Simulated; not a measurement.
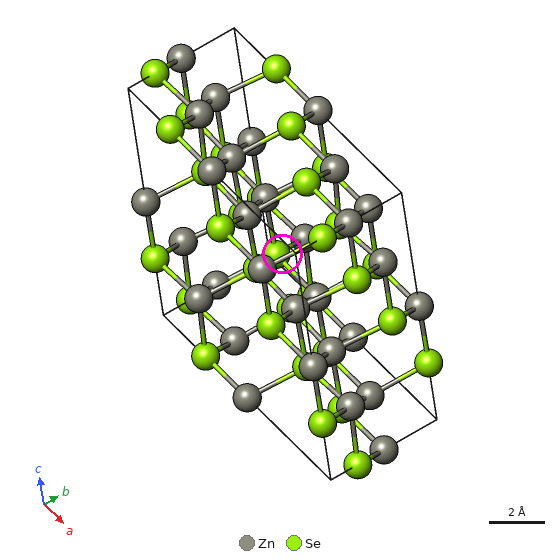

Ball-and-stick drawing of the structure, looking slightly off an axis. The lines enclose the supercell; boundary atoms appear with their images. The host is ZnSe, in a cell of 32 sites, and the cell carries a charge of -2. A ring marks the defect's site.

Spot the defect.

A zinc vacancy. Around the empty site lie four Se at about 2.4 Å.

Method: DFT PBE, scalar-relativistic, plane waves, PAW; 420 eV cutoff, a 2×2×2 grid in reciprocal space, Gaussian smearing of 0.02 eV, collinear spins.

Does the cell have a net magnetic moment?

No net moment in this solution.

The atoms were relaxed in the host's cell with DFT PBE, scalar-relativistic, plane waves, PAW.

Cost: the PBE relaxation behind this (31 atoms in its input) needed 2.7 min of wall time on 8 threads of Arm Neoverse V2, with a peak memory of 6.6 GiB. The machine was shared, and the program was a development build.
